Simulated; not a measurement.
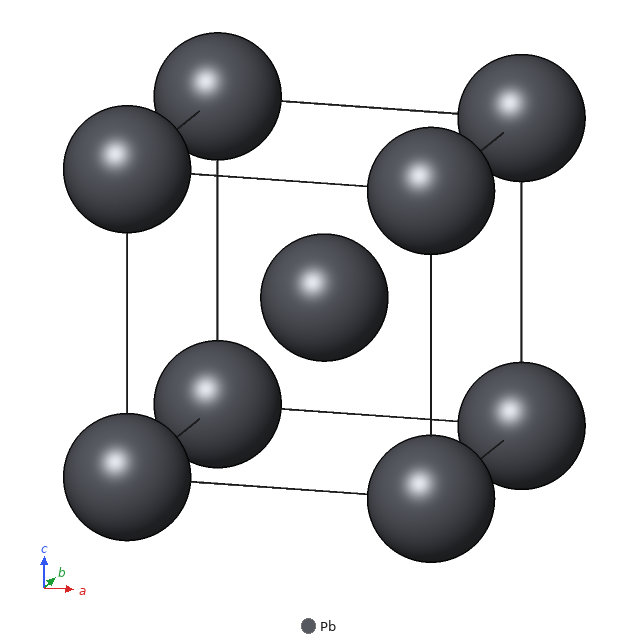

Crystal structure, spheres-only style, seen slightly off an axis. The edges of the conventional unit cell are marked.

What is the number of atoms per cell?

2 (lead), counting shared atoms by their share.

Identify the Bravais lattice.

Body-centred cubic.

Space group?

Im-3m (No. 229), with Pb on 2a.

Identify the structure type.

Body-centred cubic (W type).

Provenance: a structure listed in the Materials Project. The cell was then strained or its atoms displaced on purpose. An electronic-structure calculation with the program was run on it.

Timing: the PBE+D3(BJ) single point behind this needed 2.8 s of wall time on one thread of Arm Neoverse V1. The host was shared, and the program was a development build.
